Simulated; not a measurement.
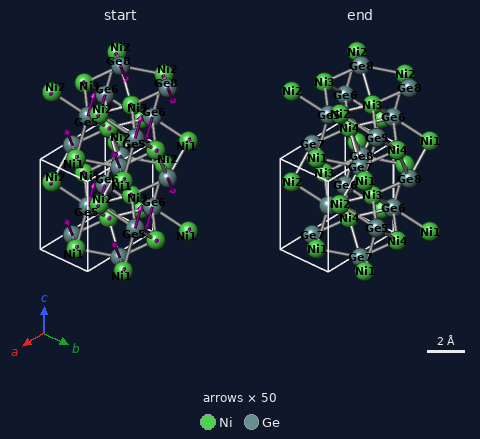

The structure of crystalline NiGe (set up in Pnma) before (left) and after (right) a relaxation, at one scale. The purple arrows give the displacements (the part carried along by the change of the cell is left out), 50 times their true length.

A ball-and-stick model of the cell of the calculation, repeated 1 × 2 × 2 with one cell outlined, seen from a free direction.

Method: DFT PBE, scalar-relativistic, plane waves, PAW. Settings: plane-wave cutoff 420 eV; k-point mesh 8 × 12 × 8; occupations gaussian; smearing width 0.1 eV; no spin polarisation; cell and atoms relaxed; force threshold 0.01 eV/Å; at most 80 steps.

Describe what moved and what it gained.

Answer. After 5 accepted moves (6 points after the start) the energy has fallen by 36.1 meV per cell of the calculation. Largest force component: 0.14 eV/Å at the start, 0.0016 eV/Å at the end. Pressure: 3.60 GPa at the start and −0.01 GPa at the end. The SCF was repeated once at an unchanged geometry on a basis and grid sized afresh for the cell, which shifted the energy by 0.9 meV per cell of the calculation at most. The largest moves relative to the cell, 0.028 Å, are those of Ge5, Ge6, Ge7 and Ge8. Ge5 goes along [−1 0 2]. Largest moves by element: Ge 0.028 Å, Ni 0.005 Å. The volume changes by +2.5 %, with a 5.381 → 5.393 Å (+0.2 %), b 3.428 → 3.483 Å (+1.6 %), c 5.811 → 5.846 Å (+0.6 %). Some distances before and after: Ni1–Ge5 2.487 → 2.524 Å, Ni1–Ge8 2.329 → 2.354 Å, Ni1–Ge6 2.399 → 2.415 Å, Ni1–Ge7 2.460 → 2.468 Å. The space group stays Pnma (No. 62). The run took 2.3 min on 4 threads of Intel(R) Xeon(R) Platinum 8259CL CPU @ 2.50GHz (Skylake/Cascade Lake), with other jobs on the host, peak memory 1.4 GiB.
